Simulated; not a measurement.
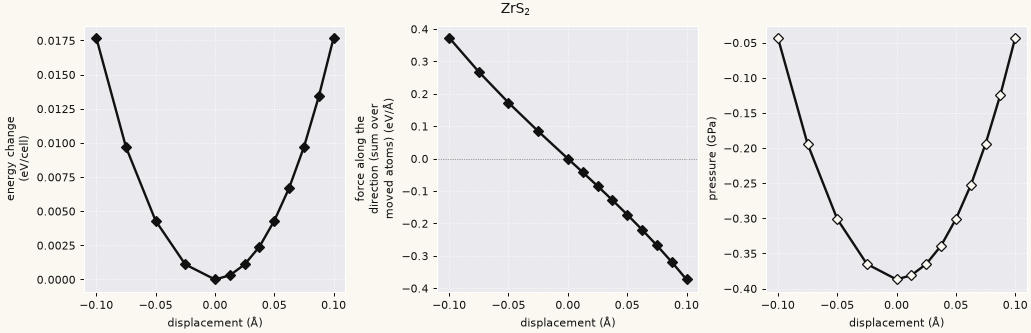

Calculation: all atoms of one element of a crystal moved along a line, all else fixed, by plane-wave density functional theory with PAW datasets, free energies less that of the undisturbed cell, pressure positive in compression; scalar-relativistic. Level: PBEsol, no spin polarisation.

wave cutoff 420 eV; k mesh 12×12×6; occupations Gaussian; smearing width 0.05 eV; k shift (0, 0, 0) (mesh steps); start as given; moved element S; direction (0, 1, 0) (Cartesian unit vector).

The given structure:
```xyz
3
Lattice="3.6300 0.0000 0.0000 -1.8150 3.1437 0.0000 0.0000 0.0000 5.8500" Properties=species:S:1:pos:R:3 pbc="T T T"
Zr    0.0000    0.0000    0.0000
S     0.0000    2.0958    1.4578
S     1.8150    1.0479    4.3922
```

Energy change, force along the direction (sum over moved atoms) and pressure against displacement for ZrS₂, space group P-3m1 (No. 164).

The points at displacement −0.075, −0.025, 0.05 and 0.1 follow from computed ones by symmetry.

The energy change is 0.0177 eV/cell at displacement −0.1000 Å and 0.0177 eV/cell at 0.1000 Å; the lowest computed point is at displacement 0.0000 Å (0.0000 eV/cell), in a single well. The force along the direction (sum over moved atoms) falls from 0.3729 eV/Å at displacement −0.1000 Å to −0.3729 eV/Å at 0.1000 Å, and changes sign near 0.000 Å. The pressure goes from −0.043 GPa at displacement −0.1000 Å to −0.043 GPa at 0.1000 Å, not monotonically, with a low of −0.387 GPa at 0.0000 Å. The harmonic force constant k (E = k x²/2 near the start) is 3.35 eV/Å².

Limits of the calculation: reference crystal is not relaxed.

Time and hardware: 9 of the runs behind this (PBEsol single point; inputs of 3 atoms) needed 15 to 51 s of wall time each (median 43 s), on one thread of Intel Xeon at 2.5 GHz (Skylake/Cascade Lake). Launch command: `dft run input.yaml --threads 1 --pin off --max-ram 2560MiB --backend cpu --events-out ev --progress --plain --runs-dir out`. The hosts were shared with other jobs. The program was a development build.
